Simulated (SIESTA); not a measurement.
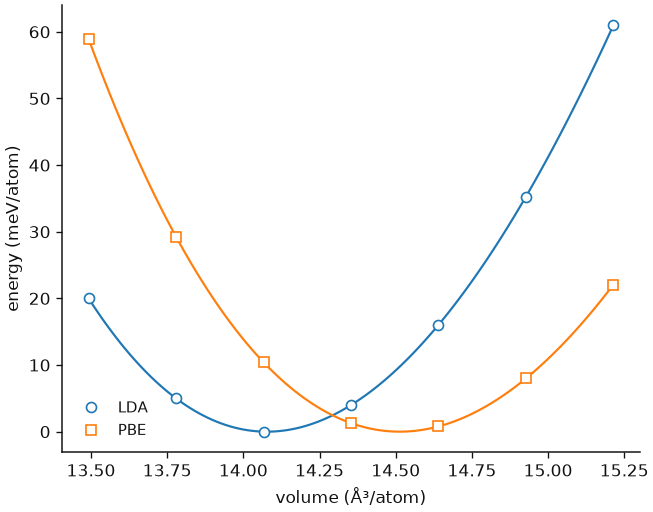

Calculation (SIESTA 5.4.2): DFT in numerical atomic orbitals with pseudopotentials, no spin polarisation; energies at scaled volumes of the given cell, shape and fractions fixed, counted from the fit's minimum, third-order Birch-Murnaghan fit. All runs: no spin polarisation.

- k mesh: 10×10×8
- occupations: Fermi–Dirac
- smearing width: 0.05 eV

**Figure.** Energy against volume, with one curve for each functional, for MoP (space group P-6m2).

Settings that differ: LDA: potentials PseudoDojo-0.4-standard,-converted-to PSML,-two-zetas-on-semicore-shells; PBE: potentials PseudoDojo-0.4-standard, converted-to-PSML.

The fitted equilibrium volumes, smallest first, are LDA 14.077, PBE 14.513 Å³/atom. The fitted bulk moduli, smallest first, are PBE 228.5, LDA 244.4 GPa.

Limits of the calculation: mulliken charges mean little with such far-reaching orbitals (LDA); the atomic fractions, and in a volume scan the shape, are frozen while scaling, which makes layered, chain and framework solids too stiff.
